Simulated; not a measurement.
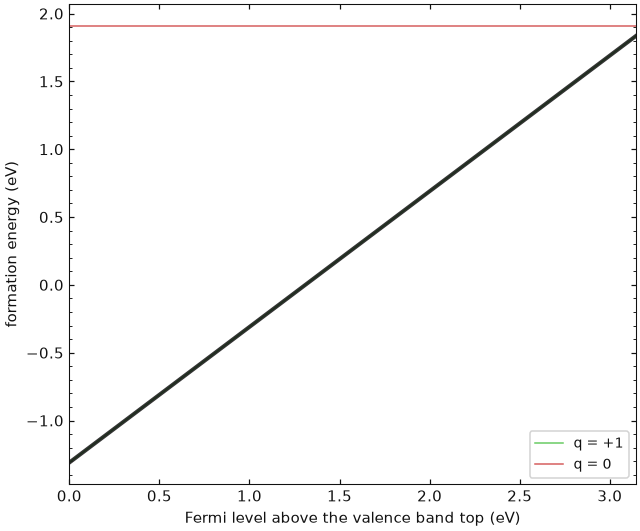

How it was computed, with an electronic-structure code: charge states of a point defect in a periodic supercell, each relaxed, energies over the elements' standard states with the Fermi level at the host's valence band top, point-charge and potential alignment terms added, no band filling term, levels over that top; plane waves with PAW datasets; energies extrapolated to zero smearing. Level: PBE, allowed.

host atoms in supercell 32; wave cutoff 420 eV; k mesh 2×2×2; occupations Gaussian; smearing width 0.01 eV; k shift (0.5, 0.5, 0.5) (mesh steps); start displacement 0 Å; defect kind interstitial; added element Li; defect place (0.25, 0.25, 0.25) (fraction of the host cell vector); host gap 3.145 eV; static dielectric xx yy zz (7.28, 7.28, 7.28).

Cell as given: a = 3.448 Å, b = 3.448 Å, c = 3.448 Å, α = 60.00°, β = 60.00°, γ = 60.00°; 2 atoms.

**Figure.** Formation energy of each charge state against the Fermi level for interstitial (added Li) in BeS. The thick line follows the lowest charge state; the axis spans the host's computed gap.

Charge +1 is the lowest at every Fermi level in the gap, so no transition level lies inside it. The lowest state is +1 at the valence band top, +1 at mid-gap and +1 at the conduction band bottom, 3.15 eV higher. With the Fermi level at mid-gap the formation energy is 0.3 eV against the elements' standard states.

Limits of the calculation: charged cell in a neutralising background; coarse k mesh; fractional moment from partly filled bands; narrow smearing for a metal; small supercell; symmetry that the supercell leaves at the site kept.

Wall time of the runs: PBE single point (32 atoms), 4.5 s; PBE relaxation (2 runs, 33 atoms), 7.4 to 42 s each. They ran on 4 threads of Arm Neoverse V1. Launch command: `dft run input.yaml --threads 4 --pin off --max-ram 6144MiB --backend cpu --events-out ev --progress --plain --runs-dir out`. Each time covers all that its run computed. The machines were shared, so the times are rough. The program was a development build.
